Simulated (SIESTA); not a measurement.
# Energy of HgTe along an even scaling of the cell

System: HgTe (6 atoms in the cell).
Method: Kohn-Sham DFT of a periodic cell, PBEsol, PseudoDojo 0.4 standard, converted to PSML, no spin polarisation (SIESTA 5.4.2).

The 7 runs differ only in the geometry, by an even scaling of the cell at fixed fractional positions. The structure derives from a Materials Project entry.

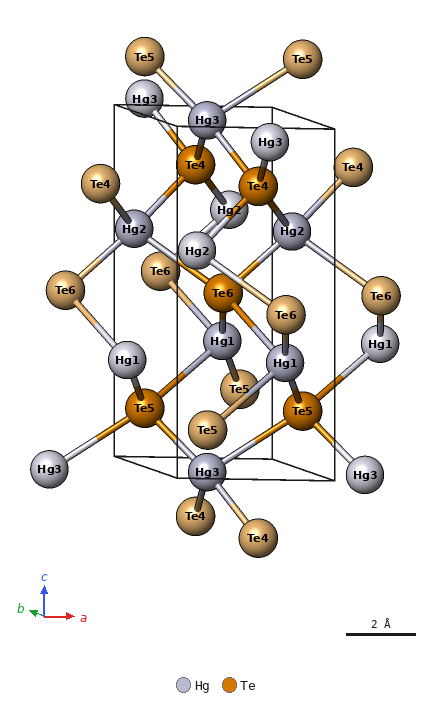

Figure 1. The structure of run 4 (ball-and-stick view of the cell of the calculation, seen slightly off an axis; neighbours outside the cell are drawn fainter; atoms are numbered from 1 in the order of the input). An atom can appear more than once, as a periodic image.

### Input of run 4
```
SystemName                      HgTe
SystemLabel                     HgTe
NumberOfSpecies                 2
NumberOfAtoms                   6
%block ChemicalSpeciesLabel
  1  80 Hg
  2  52 Te
%endblock ChemicalSpeciesLabel

LatticeConstant                 1.0 Ang
%block LatticeVectors
     4.6554375016     0.0000000000     0.0000000000
    -2.3277187508     4.0317271421     0.0000000000
     0.0000000000     0.0000000000    10.4231886400
%endblock LatticeVectors
AtomicCoordinatesFormat         Fractional
%block AtomicCoordinatesAndAtomicSpecies
     0.6838584700     0.0000000000     0.3333333333  1  Hg
     0.0000000000     0.6838584700     0.6666666667  1  Hg
     0.3161415300     0.3161415300     0.0000000000  1  Hg
     0.5144290500     0.0000000000     0.8333333333  2  Te
     0.0000000000     0.5144290500     0.1666666667  2  Te
     0.4855709500     0.4855709500     0.5000000000  2  Te
%endblock AtomicCoordinatesAndAtomicSpecies

%block kgrid.MonkhorstPack
    7   0   0  0.0
    0   7   0  0.0
    0   0   3  0.0
%endblock kgrid.MonkhorstPack
XC.Functional                   GGA
XC.Authors                      PBEsol
PAO.BasisSize                   DZP
PAO.EnergyShift                 0.003 Ry
Mesh.Cutoff                     800 Ry
OccupationFunction              FD
ElectronicTemperature           0.05 eV
MaxSCFIterations                120
SCF.MustConverge                false
SCF.Mixer.Method                Pulay
SCF.Mixer.Weight                0.25
SCF.Mixer.History               8
SCF.DM.Tolerance                5.0e-05
SCF.H.Tolerance                 1.0e-03 eV
WriteForces                     true
Charge.Mulliken                 end
Charge.Hirshfeld                end
Charge.Voronoi                  end
SaveRho                         true
SaveElectrostaticPotential      true
%block PAO.Basis
  Hg 5
  n=5 0 2
    2.588 0.000
  n=6 0 2
    5.681 0.000
  n=5 1 2
    3.064 0.000
  n=6 1 1
    5.681
  n=5 2 2
    4.967 0.000
  Te 4
  n=5 0 2
    5.613 0.000
  n=5 1 2
    7.253 0.000
  n=4 2 2
    3.260 0.000
  n=5 2 1
    7.253
%endblock PAO.Basis
```

Command:
```bash
siesta < HgTe.fdf > HgTe.out 2>&1
```

Run 3 has the same physical settings and fractional positions; its lattice vectors (Å) are:
```
   4.624192    0.000000    0.000000
  -2.312096    4.004668    0.000000
   0.000000    0.000000   10.353232
```

### Results, with one run withheld

```tsv
run	volume per atom (Å³)	free energy per atom, from the lowest run given (meV)	pressure (GPa)	gap on the mesh (eV)
1	30.650	0.12	0.59	0.80
2	31.302	0.00	−0.51	0.76
3	31.954	?	?	?
4	32.606	11.59	−2.23	0.71
5	33.258	22.19	−2.96	0.68
6	33.911	35.64	−3.62	0.66
7	34.563	51.55	−4.16	0.64
```

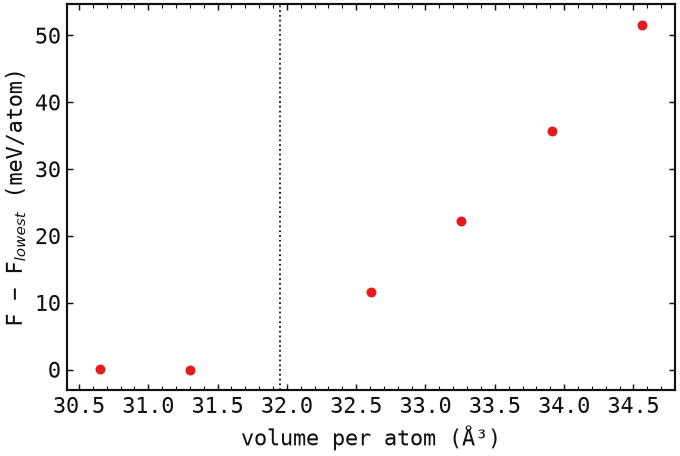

Figure 2. Free energy per atom of the runs given; the dotted line marks run 3.

Estimate the energy of run 3 from the others.

A cubic polynomial in V^(−2/3) (the Birch–Murnaghan form), fitted to the 6 runs given, misses them by at most 0.05 meV per atom. With x = V^(−2/3) − 0.09786 Å⁻², it reads F = 12.392 − 7259.8 x + 1.0062e+06 x² + 5.2403e+06 x³ (meV per atom). At run 3 it gives 4.01 meV per atom, and the run itself gives 4.07. The slope of the fit gives a pressure −dF/dV of −1.43 GPa there, and the run prints −1.44 GPa. The fit has its minimum at 30.983 Å³ per atom, where V d²F/dV² gives 50.1 GPa. Cell shape and fractional positions are held, so this is the stiffness under even scaling; the relaxed bulk modulus wasn't computed. The gap on the mesh goes, without turning, from 0.80 eV in run 1 to 0.64 eV in run 7; run 3 has 0.73 eV. These are gaps of this functional on this mesh, which can miss the band edges; they aren't the measured gap.

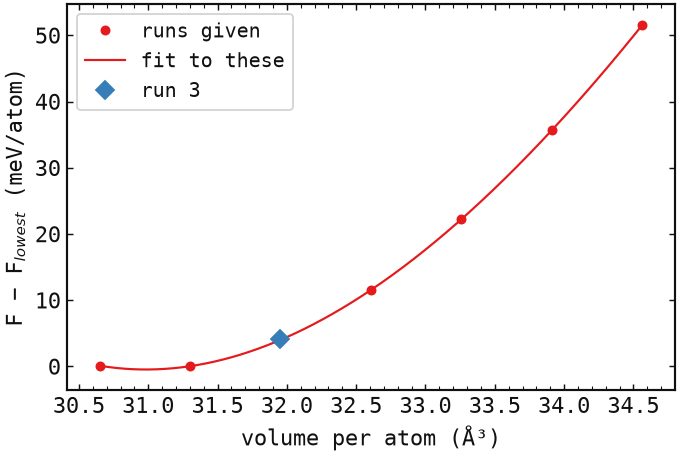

Figure 3. The fit and the withheld run.

### Some lines of the output (run 3)
```
[...]
outcell: Cell volume (Ang**3)        :    191.7248
stepf: Fermi-Dirac step function
siesta: Etot    =    -22060.894747
siesta: FreeEng =    -22060.894897
        iscf     Eharris(eV)        E_KS(eV)     FreeEng(eV)     dDmax    Ef(eV) dHmax(eV)
siesta: E_KS(eV) =           -22137.4913
siesta: E_KS - E_eggbox =    -22137.4913
siesta: Etot    =    -22137.491295
siesta: FreeEng =    -22137.491311
siesta:         Fermi =      -2.768077
siesta: Cell volume =        191.724806 Ang**3
    Orbital volume contribution        =           4.130181 eV
```

Notes: Points of doubt noted for this run: mulliken charges of long orbitals; valence orbitals made in semicore potential. Spin–orbit coupling is left out, which matters for Hg. With a small basis of atomic orbitals these values can differ much from converged plane-wave results.

Run times: 7 timed runs behind this (PBEsol single point; inputs of 6 atoms) took 70 to 79 s of wall time each (median 74 s), on one thread of Arm Neoverse V1. The hosts were shared with other jobs.
